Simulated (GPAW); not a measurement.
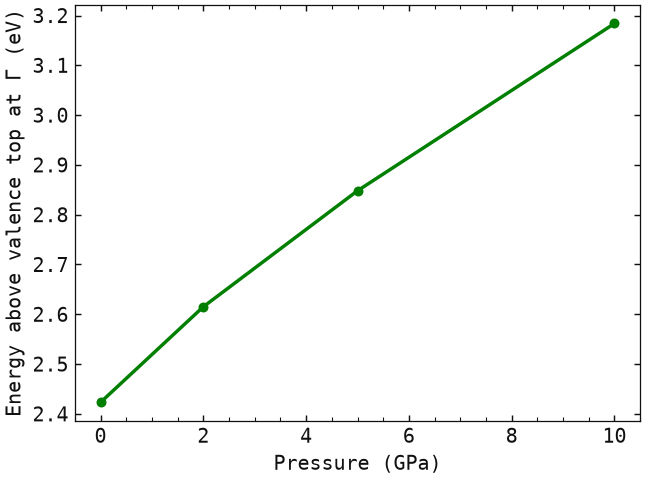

Lowest conduction level at Γ, counted from the valence-band top at Γ.

System: antifluorite-type Na2S, space group Fm-3m (No. 225), 3 atoms in the primitive cell. Cell and atoms are relaxed at each pressure; at 0 GPa, cubic a = 6.507 Å. Computed with GPAW: PBEsol, PAW data sets generated in the run's folder for this functional, no spin polarisation, no spin-orbit coupling, 7×7×7 k mesh, 800 eV cutoff, Fermi-Dirac smearing of 0.05 eV.

How does this level move from 0 GPa to 10 GPa?

Γ rises by 0.76 eV.

What is the pressure coefficient?

A straight line through the points has a slope of +75 at Γ (meV per GPa). The points bend away from straight lines by up to 0.03 eV, so these are means over the range.

The values:
| pressure | Γ (eV) | volume (Å³/atom) |
| --- | --- | --- |
| 0 GPa | 2.42 | 22.95 |
| 2 GPa | 2.62 | 21.66 |
| 5 GPa | 2.85 | 20.28 |
| 10 GPa | 3.18 | 18.57 |

Later steps reuse the first step's grids. LDA, GGA and most meta-GGA functionals understate gaps.

Timing: 4 timed runs behind this (PBEsol cell relaxation; inputs of 3 atoms) took 52 to 77 s of wall time each, on one thread of Arm Neoverse V2. The hosts were shared with other jobs, which can slow a run.
